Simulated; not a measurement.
## Run report: GdHf7O16, geometry relaxation (part 1 of 4)

GdHf7O16 (defect cell, 24 atoms in the cell), computed with DFT PBEsol, scalar-relativistic, plane waves, PAW, spin-polarised.

The structure derives from a Materials Project entry. It belongs to a series of runs on one base structure; here: Gd_Hf, charge +0, atoms relaxed at the host's cell. Figures and captions count atoms from 1; the log counts them from 0 in places.

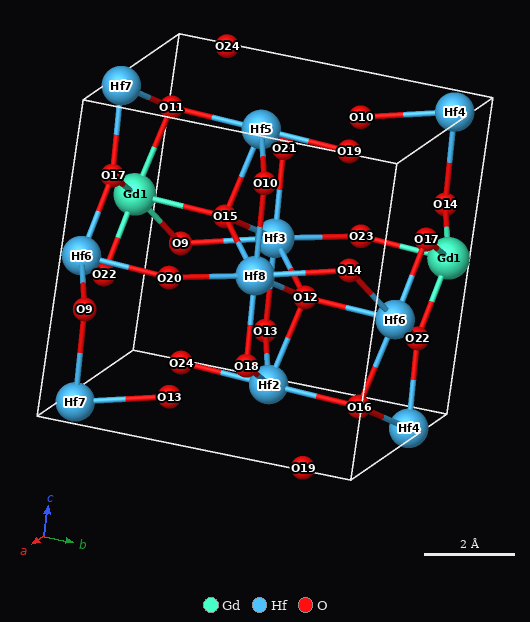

The structure as given in the input (ball-and-stick view of the cell of the calculation, seen slightly off an axis; atoms are numbered from 1 in the order of the input). An atom can appear more than once, as a periodic image.

### Input
```yaml
crystal:
  lattice:
    - [-4.2172845469, 0.0, -5.1949679162]
    - [5.0956762375, 5.1770571813, -0.0019234324]
    - [5.0956762375, -5.1770571813, -0.0019234324]
  atoms:
    - { symbol: Gd, position: [0.2918204164, 0.0130064931, 0.5559606602], spin: 7.0 }
    - { symbol: Hf, position: [0.2918204164, 0.5130064931, 0.0559606602] }
    - { symbol: Hf, position: [0.2081795836, 0.4440393398, 0.4869935069] }
    - { symbol: Hf, position: [0.2081795836, 0.9440393398, 0.9869935069] }
    - { symbol: Hf, position: [0.7081795836, 0.4869935069, 0.9440393398] }
    - { symbol: Hf, position: [0.7081795836, 0.9869935069, 0.4440393398] }
    - { symbol: Hf, position: [0.7918204164, 0.0559606602, 0.0130064931] }
    - { symbol: Hf, position: [0.7918204164, 0.5559606602, 0.5130064931] }
    - { symbol: O, position: [0.0200069775, 0.104479138, 0.3626624843] }
    - { symbol: O, position: [0.0200069775, 0.604479138, 0.8626624843] }
    - { symbol: O, position: [0.4799930225, 0.1373375157, 0.895520862] }
    - { symbol: O, position: [0.4799930225, 0.6373375157, 0.395520862] }
    - { symbol: O, position: [0.9799930225, 0.395520862, 0.1373375157] }
    - { symbol: O, position: [0.9799930225, 0.895520862, 0.6373375157] }
    - { symbol: O, position: [0.5200069775, 0.3626624843, 0.604479138] }
    - { symbol: O, position: [0.5200069775, 0.8626624843, 0.104479138] }
    - { symbol: O, position: [0.6591221188, 0.0338493988, 0.6965075976] }
    - { symbol: O, position: [0.6591221188, 0.5338493988, 0.1965075976] }
    - { symbol: O, position: [0.8408778812, 0.8034924024, 0.9661506012] }
    - { symbol: O, position: [0.8408778812, 0.3034924024, 0.4661506012] }
    - { symbol: O, position: [0.3408778812, 0.4661506012, 0.8034924024] }
    - { symbol: O, position: [0.3408778812, 0.9661506012, 0.3034924024] }
    - { symbol: O, position: [0.1591221188, 0.6965075976, 0.5338493988] }
    - { symbol: O, position: [0.1591221188, 0.1965075976, 0.0338493988] }
  host:
    lattice:
      - [5.0956762375, 0.0, -0.0019234324]
      - [0.0, 5.1770571813, 0.0]
      - [-0.8783916906, 0.0, 5.1968913486]
    atoms:
      - { symbol: Hf, position: [0.2771467369, 0.457045833, 0.7081795836] }
      - { symbol: Hf, position: [0.7228532631, 0.957045833, 0.7918204164] }
      - { symbol: Hf, position: [0.7228532631, 0.542954167, 0.2918204164] }
      - { symbol: Hf, position: [0.2771467369, 0.042954167, 0.2081795836] }
      - { symbol: O, position: [0.4471346448, 0.7418166537, 0.9799930225] }
      - { symbol: O, position: [0.5528653552, 0.2418166537, 0.5200069775] }
      - { symbol: O, position: [0.5528653552, 0.2581833463, 0.0200069775] }
      - { symbol: O, position: [0.4471346448, 0.7581833463, 0.4799930225] }
      - { symbol: O, position: [0.0712348775, 0.3373418012, 0.3408778812] }
      - { symbol: O, position: [0.9287651225, 0.8373418012, 0.1591221188] }
      - { symbol: O, position: [0.9287651225, 0.6626581988, 0.6591221188] }
      - { symbol: O, position: [0.0712348775, 0.1626581988, 0.8408778812] }
basis:
  ecutwfc: 420
  xc_grid: 2
kpoints:
  mp_grid: { grid: [2, 2, 2], shift: [0.5, 0.5, 0.5] }
hamiltonian:
  xc: pbesol
scf:
  occupations: { method: gaussian, width: 0.02 }
  lower_state_search: "off"
output:
  forces: true
  stress: false
  eigenvalues: true
  populations: true
  hubbard: { sites: [{ species: Gd, l: f }] }
  charged_corrections:
    defect_position: [0.29182042, 0.01300649, 0.55596066]
    epsilon: [[20.6256, 0.0, 1.3529], [0.0, 18.8206, 0.0], [1.3529, 0.0, 15.2574]]
  write_density: true
  write_potential: true
  elf: true
  volumetric_format: npy
magnetization:
  spin_polarized: true
relax:
  adjacent_minimum: "off"
  f_tol: 0.03
  max_steps: 40
```

Run on 8 threads of AMD EPYC (Zen 4), 24 GiB of memory available, shared host.

Launch command:
```bash
dft run input.yaml --threads 8 --pin off --max-ram 16384MiB --backend cpu --events-out ev --progress --plain --runs-dir out
```

### Output
```
Gd: projections on atomic orbitals take those of the free atom [Kr 4d10] 4f7 5s2 5p6 5d1 6s2, of charge +0.00 (hamiltonian.pseudopotentials.projection_atoms); the dataset's partial waves leave at most 2.5e-4 of an orbital's norm unspanned inside its sphere
Engine: dft, x86_64-unknown-linux-gnu
Pseudopotentials: kind: paw
Pseudopotential: Gd, paw, valence charge 18, recommended cutoff 420 eV (normal), Gd.paw
Pseudopotential: Hf, paw, valence charge 26, recommended cutoff 420 eV (normal), Hf.paw
Pseudopotential: O, paw, valence charge 6, recommended cutoff 420 eV (normal), O.paw
Functional definition: PBEsol
  exchange = pbesol_x
  correlation = pbesol_c
Crystal: 24 atoms, lattice volume = 274.177 Å³
Basis set: ecut = 420 eV, 5369 PW (Γ), exchange–correlation on 90×100×100 points (8 copies of the dense FFT grid, shifted against one another)
Bands: 182, of which v1, the nominal top of the filled ones, is band 148 counted from 1 (147 counted from 0)
Symmetry: 1 space group operations
Space group: P1 (ITA 1), of the structure as read, at distance tolerance 6.5e-5 Å
Magnetic group: BNS 1.1 (UNI 1), of the structure as read, at distance tolerance 6.5e-5 Å
k-points: 4 of 8 (time reversal used)
Non-local potential: Gd, projectors of the file, l = 0: 3, l = 1: 2, l = 2: 2, l = 3: 3
Non-local potential: Hf, projectors of the file, l = 0: 3, l = 1: 2, l = 2: 2, l = 3: 3
Non-local potential: O, projectors of the file, l = 0: 2, l = 1: 2, l = 2: 1
PAW form: soft (Blöchl's): semilocal exchange-correlation on the pseudo side does not see the compensation charge
PAW frozen core: Gd, regenerated for the run's functional, and the local potential with it (the file was generated under x = pbe(κ = 0.804, μ = 0.2195149727645171), c = pbe(β = 0.06672455060314922))
PAW frozen core: Hf, regenerated for the run's functional, and the local potential with it (the file was generated under x = pbe(κ = 0.804, μ = 0.2195149727645171), c = pbe(β = 0.06672455060314922))
PAW frozen core: O, regenerated for the run's functional, and the local potential with it (the file was generated under x = pbe(κ = 0.804, μ = 0.2195149727645171), c = pbe(β = 0.06672455060314922))
PAW one-centre angular grid: Gd, 590 points (default); XC on 64 Gauss nodes
PAW one-centre angular grid: Hf, 590 points (default); XC on 64 Gauss nodes
PAW one-centre angular grid: O, 110 points (default); XC on 64 Gauss nodes
Initial density: superposition of atomic densities (chi_scale 0.1, normalization cell, long waves kept (reshape's long-wave potential 0.03 eV rms))
Starting moments: Σ|m| = 7 μB on 1 of 24 sites
Initial wavefunctions: pseudopotential atomic-orbital guess
Functional: x = pbesol(κ = 0.804, μ = 0.12345679012345678), c = pbesol(β = 0.046)
SCF iter   1: F=—  HF=-127431.575591 eV  |F-HF|=—  |Δ(HF+E_count)|=         —  Δρ=9.68e-2 (↑9.68e-2 ↓9.16e-2)  dr2=2.36e1  dr2_m=1.67e1  M=6.500 μB ∫|m|=7.027 μB  β_m=1.00  ethr=3.10e-3  ⟨swp⟩=6.0  Hψ=4418  notcnv=0  defer=126
preconditioner: auto → Resta (q_TF=auto, 2.763 Å⁻¹)  ε∞=5.3  [insulator: Δε(μ)=0.095 eV  Ē_g=18.006 eV  σ=0.020 eV  W_gap=1.00  n_scr=100 (ndim 8)  ℏωp=37.5 eV  f_vac=0.002  D(μ)=0.07/eV (n_scr^D=0)  ε∞_Penn≈5.3]
spin=Collinear: Resta preconditioning applied to the charge; magnetization (m = ρ↑ − ρ↓) channel mixes plain (no charge-response kernel on spin).
SCF iter   2: F=—  HF=-127425.849047 eV  |F-HF|=—  |Δ(HF+E_count)|=    5.73e0  Δρ=3.75e-2 (↑3.75e-2 ↓3.18e-2)  dr2=1.03e1  dr2_m=1.11e-1  M=6.000 μB ∫|m|=6.442 μB  β_m=0.23  ethr=3.10e-3  ⟨swp⟩=2.5  Hψ=2896  notcnv=0  defer=212
Mixer restart at iter 2: flushing history
SCF iter   3: F=—  HF=-127427.222840 eV  |F-HF|=—  |Δ(HF+E_count)|=    1.37e0  Δρ=3.08e-2 (↑3.08e-2 ↓2.22e-2)  dr2=7.97e0  dr2_m=3.01e-1  M=6.500 μB ∫|m|=6.959 μB  β_m=0.52  ethr=3.10e-3  ⟨swp⟩=2.8  Hψ=2039  notcnv=0  defer=212
Mixer restart at iter 3: flushing history
SCF iter   4: F=—  HF=-127427.274523 eV  |F-HF|=—  |Δ(HF+E_count)|=   5.17e-2  Δρ=2.02e-2 (↑1.91e-2 ↓2.02e-2)  dr2=3.70e0  dr2_m=7.31e-2  M=6.000 μB ∫|m|=7.044 μB  β_m=0.35  ethr=2.69e-3  ⟨swp⟩=2.2  Hψ=1511  notcnv=0  defer=211
Mixer restart at iter 4: flushing history
SCF iter   5: F=—  HF=-127427.442340 eV  |F-HF|=—  |Δ(HF+E_count)|=   1.68e-1  Δρ=1.79e-2 (↑1.74e-2 ↓1.79e-2)  dr2=3.13e0  dr2_m=5.27e-2  M=6.000 μB ∫|m|=7.124 μB  β_m=0.74  ethr=1.25e-3  ⟨swp⟩=1.9  Hψ=1450  notcnv=0  defer=211
Mixer restart at iter 5: flushing history
SCF iter   6: F=—  HF=-127427.717515 eV  |F-HF|=—  |Δ(HF+E_count)|=   2.75e-1  Δρ=1.40e-2 (↑1.39e-2 ↓1.40e-2)  dr2=2.15e0  dr2_m=1.17e-2  M=6.000 μB ∫|m|=7.189 μB  β_m=1.00  ethr=1.06e-3  ⟨swp⟩=1.9  Hψ=1276  notcnv=0  defer=211
SCF iter   7: F=—  HF=-127427.733383 eV  |F-HF|=—  |Δ(HF+E_count)|=   1.59e-2  Δρ=1.38e-2 (↑1.38e-2 ↓4.11e-3)  dr2=8.21e-1  dr2_m=8.24e-2  M=6.000 μB ∫|m|=6.878 μB  β_m=0.30  ethr=7.25e-4  ⟨swp⟩=3.0  Hψ=2547  notcnv=0  defer=211
SCF iter   8: F=—  HF=-127427.984432 eV  |F-HF|=—  |Δ(HF+E_count)|=   2.51e-1  Δρ=3.86e-3 (↑3.86e-3 ↓3.86e-3)  dr2=1.38e-1  dr2_m=2.51e-3  M=6.000 μB ∫|m|=7.125 μB  β_m=1.00  ethr=2.77e-4  ⟨swp⟩=2.0  Hψ=2106  notcnv=0  defer=211
SCF iter   9: F=—  HF=-127428.152734 eV  |F-HF|=—  |Δ(HF+E_count)|=   1.68e-1  Δρ=3.68e-3 (↑3.68e-3 ↓2.43e-3)  dr2=5.02e-2  dr2_m=9.48e-3  M=6.000 μB ∫|m|=7.243 μB  β_m=1.00  ethr=4.67e-5  ⟨swp⟩=2.5  Hψ=2513  notcnv=0  defer=211
SCF iter  10: F=—  HF=-127428.236189 eV  |F-HF|=—  |Δ(HF+E_count)|=   8.35e-2  Δρ=1.99e-3 (↑1.99e-3 ↓9.51e-4)  dr2=1.68e-2  dr2_m=1.91e-3  M=6.000 μB ∫|m|=7.272 μB  β_m=1.00  ethr=1.70e-5  ⟨swp⟩=2.5  Hψ=2462  notcnv=0  defer=211
SCF iter  11: F=—  HF=-127428.282483 eV  |F-HF|=—  |Δ(HF+E_count)|=   4.63e-2  Δρ=1.83e-3 (↑1.83e-3 ↓5.51e-4)  dr2=1.26e-2  dr2_m=1.70e-3  M=6.000 μB ∫|m|=7.295 μB  β_m=0.30  ethr=5.67e-6  ⟨swp⟩=2.5  Hψ=2397  notcnv=0  defer=211
Mixer restart at iter 11: flushing history
spin-set hold released at iteration 11 (site moments contracting): the magnetisation degrees of freedom join the quasi-Newton model from the next iteration; the mixer history was flushed
SCF iter  12: F=—  HF=-127428.305912 eV  |F-HF|=—  |Δ(HF+E_count)|=   2.34e-2  Δρ=1.12e-3 (↑1.12e-3 ↓4.56e-4)  dr2=6.04e-3  dr2_m=5.87e-4  M=6.000 μB ∫|m|=7.245 μB  β_m=0.45  ethr=4.25e-6  ⟨swp⟩=2.5  Hψ=2492  notcnv=0  defer=211
SCF iter  13: F=—  HF=-127428.348852 eV  |F-HF|=—  |Δ(HF+E_count)|=   4.29e-2  Δρ=7.32e-3 (↑7.32e-3 ↓1.06e-3)  dr2=2.14e-1  dr2_m=2.54e-2  M=6.000 μB ∫|m|=7.433 μB  β_m=0.18  ethr=2.04e-6  ⟨swp⟩=3.2  Hψ=2722  notcnv=0  defer=211  recentre
SCF iter  14: F=—  HF=-127428.324417 eV  |F-HF|=—  |Δ(HF+E_count)|=   2.44e-2  Δρ=3.28e-4 (↑3.28e-4 ↓2.84e-4)  dr2=6.41e-4  dr2_m=8.14e-5  M=6.000 μB ∫|m|=7.281 μB  β_m=0.31  ethr=2.04e-6  ⟨swp⟩=3.2  Hψ=2775  notcnv=0  defer=211
SCF iter  15: F=—  HF=-127428.329371 eV  |F-HF|=—  |Δ(HF+E_count)|=   4.95e-3  Δρ=1.93e-4 (↑1.85e-4 ↓1.93e-4)  dr2=2.41e-4  dr2_m=3.65e-5  M=6.000 μB ∫|m|=7.297 μB  β_m=0.56  ethr=2.17e-7  ⟨swp⟩=2.0  Hψ=2569  notcnv=0  defer=211
SCF iter  16: F=—  HF=-127428.329424 eV  |F-HF|=—  |Δ(HF+E_count)|=   5.25e-5  Δρ=1.30e-4 (↑1.30e-4 ↓7.25e-5)  dr2=1.03e-4  dr2_m=7.43e-6  M=6.000 μB ∫|m|=7.299 μB  β_m=0.62  ethr=8.13e-8  ⟨swp⟩=2.0  Hψ=2374  notcnv=0  defer=211
SCF iter  17: F=—  HF=-127428.329440 eV  |F-HF|=—  |Δ(HF+E_count)|=   1.61e-5  Δρ=1.35e-4 (↑1.35e-4 ↓3.84e-5)  dr2=7.18e-5  dr2_m=8.19e-6  M=6.000 μB ∫|m|=7.302 μB  β_m=0.48  ethr=3.47e-8  ⟨swp⟩=2.0  Hψ=2238  notcnv=0  defer=211
SCF iter  18: F=-127428.329439 eV  HF=-127428.329436 eV  |F-HF|=3.05e-6  |Δ(HF+E_count)|=   3.78e-6  Δρ=2.23e-5 (↑2.23e-5 ↓1.88e-5)  dr2=5.71e-6  dr2_m=1.64e-7  M=6.000 μB ∫|m|=7.303 μB  ethr=7.60e-9  ⟨swp⟩=16.1  Hψ=13341  notcnv=0
SCF 1 converged in 18 iterations: F = -127428.329439 eV  dr2 = 5.71e-6
  greatest PAW one-centre occupation: 0.999 electrons in one spin orbital (limit 2), on the Gd atom at site 0 (counted from 0), in its partial waves of l = 0
relax step   1: F+E_penalty+E_count = -127428.32943887 eV  Δ(F+E_penalty+E_count) = +0.000e0 eV  max|allowed force component| = 2.203e0 eV/Å  Δτ_max = 0.0000 Å  (18 SCF iters, dr2 threshold 2.25e-5 eV, accepted)
Initial density: handed on by an earlier stage of this run
Starting moments: Σ|m| = 7 μB on 1 of 24 sites; this step starts from the density that it was given
Initial wavefunctions: those handed on with the density
iter 1 solved again at ethr=1.92e-4 eV; its pass at ethr=3.10e-3 eV (dr2=5.67e-1 eV) is discarded
```

The PBEsol relaxation behind this (24 atoms in its input) took 39 s on 8 threads of AMD EPYC 9B14 (Zen 4). The machine was shared with other jobs. The program was a development build.
